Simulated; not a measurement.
Start from this file.

```
CELL_PARAMETERS angstrom
5.56400 0.00000 0.00000
0.00000 5.56400 0.00000
0.00000 0.00000 10.32000
ATOMIC_POSITIONS crystal
Al 0.00000 0.50000 0.25000
Al 0.00000 0.00000 0.00000
Cd 0.50000 0.50000 0.00000
S 0.25000 0.24000 0.13000
S 0.74000 0.25000 0.37000
S 0.75000 0.76000 0.13000
S 0.26000 0.75000 0.37000
Al 0.50000 0.00000 0.75000
Al 0.50000 0.50000 0.50000
Cd 0.00000 0.00000 0.50000
S 0.75000 0.74000 0.63000
S 0.24000 0.75000 0.87000
S 0.25000 0.26000 0.63000
S 0.76000 0.25000 0.87000
```

**What does this file describe?**

The formula is Al$_{2}$CdS$_{4}$. It is body-centred tetragonal, space group I-4 (No. 82). Content of the cell: 4 Al, 2 Cd, 8 S (Z = 2). The Al atoms are each bonded to four S in a distorted tetrahedral arrangement at 2.35 to 2.36 Å. The coordination shell of Cd holds four S in a tetrahedral arrangement at 2.41 Å. The S atoms are each bonded to two Al and one Cd in a trigonal pyramidal arrangement (2.35 to 2.36 Å to Al, 2.41 Å to Cd). The bonds build a three-dimensional framework.

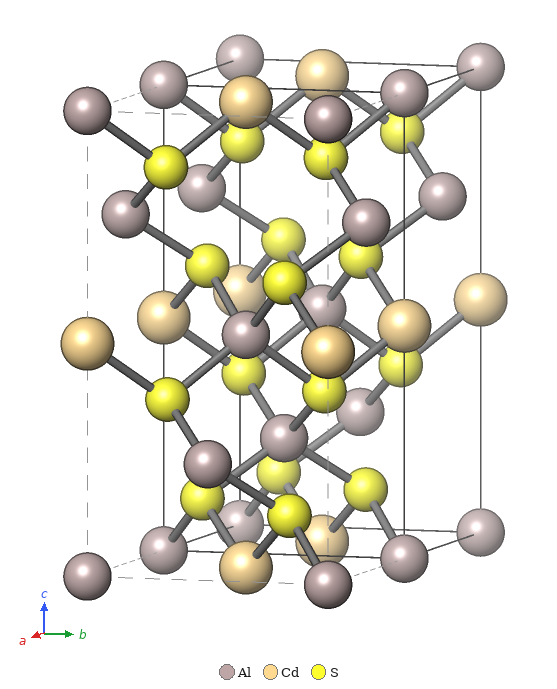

An orthographic ball-and-stick view of the structure, slightly off an axis. One conventional unit cell is drawn solid; the view covers 2×1×1 cells. Colours: aluminium light grey, cadmium orange, sulfur yellow.

Provenance: a structure as deposited in the Crystallography Open Database. Earlier steps of the study may have refined or changed the cell and positions. It went into a calculation with the program.

At this level of theory the cell isn't at rest (force components up to 1.6 eV/Å), so its distances can differ from those at equilibrium, the more so the softer the solid.

Timing: a run of the PBE single point behind this (7 atoms in its input) needed 1.7 s (wall time) on 4 threads of Arm Neoverse V2, with a peak memory of 0.44 GiB. Command: `dft run input.yaml --threads 4 --pin off --max-ram 8192MiB --backend cpu --events-out ev --progress --plain --runs-dir out`. The host was shared, so the time is rough. The program was a development build.
